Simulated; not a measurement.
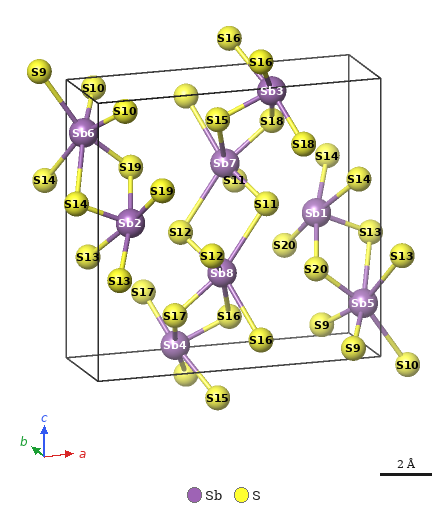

Starting structure of crystalline Sb2S3 (built on the database structure type). Style: ball-and-stick. Shown: the cell of the calculation, slightly off an axis.

Method: DFT, PBE-D3(BJ), plane waves, PAW.

Input
```yaml
crystal:
  lattice:
    - [11.80011845, 0.0, 0.0]
    - [0.0, 3.84473291, 0.0]
    - [0.0, 0.0, 11.36714114]
  atoms:
    - { symbol: Sb, position: [0.8573504, 0.75, 0.46558362] }
    - { symbol: Sb, position: [0.1426496, 0.25, 0.53441638] }
    - { symbol: Sb, position: [0.6426496, 0.25, 0.96558362] }
    - { symbol: Sb, position: [0.3573504, 0.75, 0.03441638] }
    - { symbol: Sb, position: [0.9669436, 0.25, 0.17308267] }
    - { symbol: Sb, position: [0.0330564, 0.75, 0.82691733] }
    - { symbol: Sb, position: [0.5330564, 0.75, 0.67308267] }
    - { symbol: Sb, position: [0.4669436, 0.25, 0.32691733] }
    - { symbol: S, position: [0.87592716, 0.75, 0.06146949] }
    - { symbol: S, position: [0.12407284, 0.25, 0.93853051] }
    - { symbol: S, position: [0.62407284, 0.25, 0.56146949] }
    - { symbol: S, position: [0.37592716, 0.75, 0.43853051] }
    - { symbol: S, position: [0.04854145, 0.75, 0.37923204] }
    - { symbol: S, position: [0.95145855, 0.25, 0.62076796] }
    - { symbol: S, position: [0.45145855, 0.25, 0.87923204] }
    - { symbol: S, position: [0.54854145, 0.75, 0.12076796] }
    - { symbol: S, position: [0.30024927, 0.25, 0.18854761] }
    - { symbol: S, position: [0.69975073, 0.75, 0.81145239] }
    - { symbol: S, position: [0.19975073, 0.75, 0.68854761] }
    - { symbol: S, position: [0.80024927, 0.25, 0.31145239] }
kpoints:
  mp_grid: { grid: [2, 6, 2] }
hamiltonian:
  xc: pbe
  dispersion: d3bj
scf:
  occupations: { method: fermi_dirac, width: 0.02 }
relax:
  f_tol: 0.005
  cell: {}
```

Where does the relaxation end?

Answer. The largest moves relative to the cell, 0.14 Å, are those of S17, S18, S19 and S20. S19 goes along [2 0 1]. By element the largest moves are S 0.14 Å, Sb 0.13 Å. The drawn cell changes as follows: a 11.800 → 11.177 Å (−5.3 %), b unchanged at 3.845 Å, c 11.367 → 10.934 Å (−3.8 %); the volume changes by −8.9 %. Among the contacts that change: Sb5–S10 3.248 → 3.018 Å, Sb5–S13 3.180 → 3.016 Å, Sb5–S20 2.519 → 2.570 Å, Sb1–S13 2.460 → 2.502 Å. Bond angles that change, for instance: S10–Sb6–S19 89.0° → 84.6°, Sb2–S19–Sb6 102.2° → 99.9°. The space group stays Pnma (No. 62). The energy falls by 18.7 meV per atom in 7 accepted moves (8 points after the start). The largest force component goes from 0.25 to 0.0013 eV/Å. Pressure: −0.87 GPa at the start and 0.00 GPa at the end. The SCF was repeated once at an unchanged geometry on a basis and grid sized afresh for the cell, which shifted the energy by 0.3 meV per atom at most.

The end point in the same view:

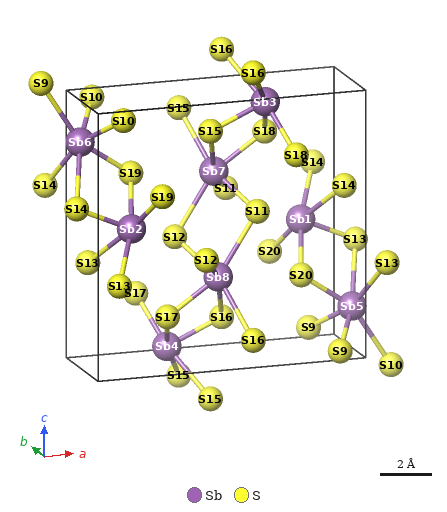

The PBE-D3(BJ) relaxation behind this (20 atoms in its input) took 37 s of wall time on one NVIDIA H100 GPU, with 2 threads of AMD EPYC 7R13 (Zen 3). The host was shared, and the program was a development build.
